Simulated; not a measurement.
Consider B2Ru.

```cif
data_structure
_symmetry_space_group_name_H-M 'P 1'
_symmetry_Int_Tables_number 1
_cell_length_a 2.8677
_cell_length_b 4.6439
_cell_length_c 4.0382
_cell_angle_alpha 90.000
_cell_angle_beta 90.000
_cell_angle_gamma 90.000
_cell_volume 53.78
loop_
_atom_site_label
_atom_site_type_symbol
_atom_site_fract_x
_atom_site_fract_y
_atom_site_fract_z
_atom_site_occupancy
B1 B 0.00000 0.80437 0.35990 1
B2 B 0.00000 0.19563 0.35990 1
B3 B 0.50000 0.30437 0.63515 1
B4 B 0.50000 0.69563 0.63515 1
Ru1 Ru 0.00000 0.00000 0.84897 1
Ru2 Ru 0.50000 0.50000 0.15103 1
```

Space group Pmm2; started from the B2Ru prototype; changed on purpose from its base cell (atom 5 (Ru) moved 0.02 A along z); not relaxed (largest force 0.6 eV/Å); computed without spin polarisation.

These are results of an electronic-structure code, DFT r2SCAN, scalar-relativistic, plane waves, PAW, not measurements.

**What will maps of the valence pseudo-density and electron localisation function show?**

B–B (1.82 Å): the density is about 0.74 e/Å³ at the midpoint; the ELF peaks at about 0.85 between the atoms.
B–Ru (2.17 Å): the density is about 0.66 e/Å³ at the midpoint; the ELF peaks at about 0.65 in the valence shell of B, 0.7 Å from its nucleus, and is about 0.25 at the midpoint.
B–Ru (2.25 Å): the density is about 0.57 e/Å³ at the midpoint; the ELF peaks at about 0.70 in the valence shell of B, 0.7 Å from its nucleus, and is about 0.30 at the midpoint.

**Does the calculation make it a metal, or give it a gap?**

It has no gap at the Fermi level in this calculation.

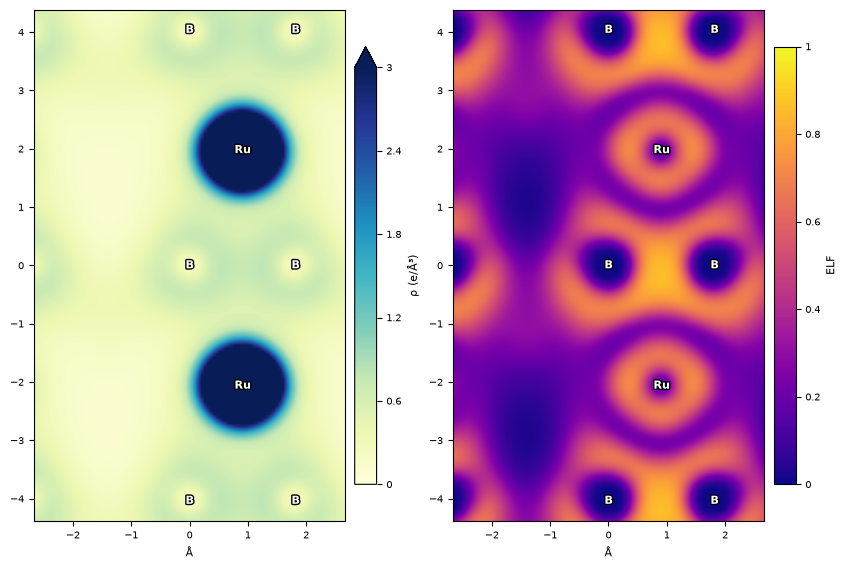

Computed valence pseudo-density and electron localisation function on the (100) plane of the standardised cell, in this order. 

Core electrons are frozen (PAW), and the valence fields are smoothed inside the atomic spheres.

The r2SCAN single point behind this (6 atoms in its input) needed 11 s of wall time on 4 threads of Arm Neoverse V2, with a peak memory of 0.54 GiB. Command: `dft run input.yaml --threads 4 --pin off --max-ram 7168MiB --backend cpu --events-out ev --progress --plain --runs-dir out`. The host was shared, so the time is rough. The program was a development build.
